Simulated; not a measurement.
```yaml
crystal:
  lattice:
    - [3.20880, 0.00000, 0.00000]
    - [-1.60440, 2.77890, 0.00000]
    - [0.00000, 0.00000, 23.31457]
  atoms:
    - { symbol: Hf, position: [0.66667, 0.33333, 0.11297] }
    - { symbol: Hf, position: [0.33333, 0.66667, 0.44631] }
    - { symbol: Hf, position: [0.00000, 0.00000, 0.77964] }
    - { symbol: Hf, position: [0.00000, 0.00000, 0.22036] }
    - { symbol: Hf, position: [0.66667, 0.33333, 0.55369] }
    - { symbol: Hf, position: [0.33333, 0.66667, 0.88703] }
    - { symbol: Hf, position: [0.00000, 0.00000, 0.00000] }
    - { symbol: Hf, position: [0.66667, 0.33333, 0.33333] }
    - { symbol: Hf, position: [0.33333, 0.66667, 0.66667] }
    - { symbol: N, position: [0.33333, 0.66667, 0.27876] }
    - { symbol: N, position: [0.00000, 0.00000, 0.61209] }
    - { symbol: N, position: [0.66667, 0.33333, 0.94542] }
    - { symbol: N, position: [0.33333, 0.66667, 0.05458] }
    - { symbol: N, position: [0.00000, 0.00000, 0.38791] }
    - { symbol: N, position: [0.66667, 0.33333, 0.72124] }
```

Space group R-3m; a cell that goes back to a database of computed crystals (as listed there, or changed since), not necessarily the ambient phase.

Method: DFT r2SCAN, scalar-relativistic, plane waves, PAW.

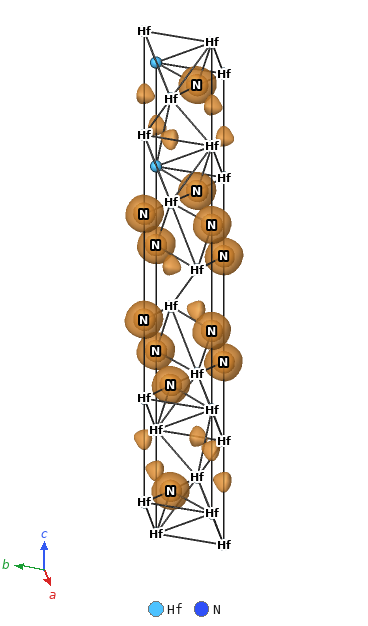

Hf3N2. Isosurface of the electron localisation function at 0.75 (orange), seen at an oblique angle. Core shells and regions of very low density are left out. Sticks mark near contacts.

**Describe the localisation domains.**

At this value the surface marks out six regions wrapped around N (the valence shell of each) and six pockets between the atoms, centred on no nucleus (multi-centre or interstitial), counted in one cell of 15 atoms. Regions shared between cells count once. Along the contacts the grid gives the following. Hf–N (2.25 Å): the ELF peaks at about 0.80 in the valence shell of N, 0.6 Å from its nucleus, and drops to about 0.15 between the two atoms: no localised pair shows between them. Hf–Hf (3.11 Å): the ELF is about 0.30 at the midpoint; no shared electron pair shows on this line.
